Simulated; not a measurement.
Input file:

```
crystal:
  lattice:
    - [0.0, 3.0044398486, 3.0044398486]
    - [3.0044398486, 0.0, 3.0044398486]
    - [3.0044398486, 3.0044398486, 0.0]
  atoms:
    - { symbol: Sn, position: [0.0, 0.0, 0.0] }
    - { symbol: Se, position: [0.5, 0.5, 0.5] }
basis:
  ecutwfc: 420
kpoints:
  mp_grid: { grid: [8, 8, 8] }
hamiltonian:
  xc: lda
scf:
  occupations: { method: gaussian, width: 0.02 }
output:
  forces: true
  stress: true
  eigenvalues: true
  write_density: true
  write_potential: true
  elf: true
  volumetric_format: npy
```

Run with:

```sh
dft run input.yaml --threads 1 --pin off --max-ram 2560MiB --backend cpu --events-out ev --progress --plain --runs-dir out
```

Below, planes, directions and counts refer to the conventional cell (a = 6.01 Å, b = 6.01 Å, c = 6.01 Å, α = 90.00°, β = 90.00°, γ = 90.00°).

Space group Fm-3m; changed on purpose from its base cell (volume × 1.06); computed pressure about −3 GPa in this cell.

These are results of an electronic-structure code, DFT LDA, scalar-relativistic, plane waves, PAW, not measurements.

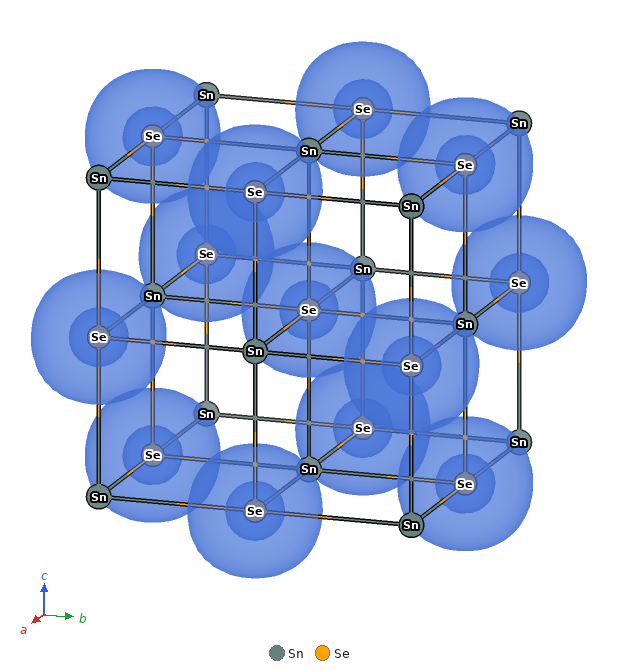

SnSe. Isosurface of the electron localisation function at 0.65 (blue), seen slightly off an axis. Only the valence region is drawn (cores and ρ < 0.01 e/Å³ removed). Sticks mark near contacts.

> Where are the electrons localised?

At this value the surface marks out four regions wrapped around Se (the valence shell of each), counted in one cell of 8 atoms. Any copies at cell faces, edges or corners count once.

Values along the shortest contacts:
Sn–Se (3.00 Å): the ELF is about 0.40 at the midpoint.

> Metal or insulator at this level of theory?

It is gapped, with a Kohn–Sham gap of 0.63 eV on the k-point mesh (the band edges may lie off the mesh, which would make the gap smaller).

The LDA single point behind this (2 atoms in its input) took 1.3 s on one thread of Intel Xeon 6975P-C (Granite Rapids), with a peak memory of 0.38 GiB. The host was shared, and the program was a development build.
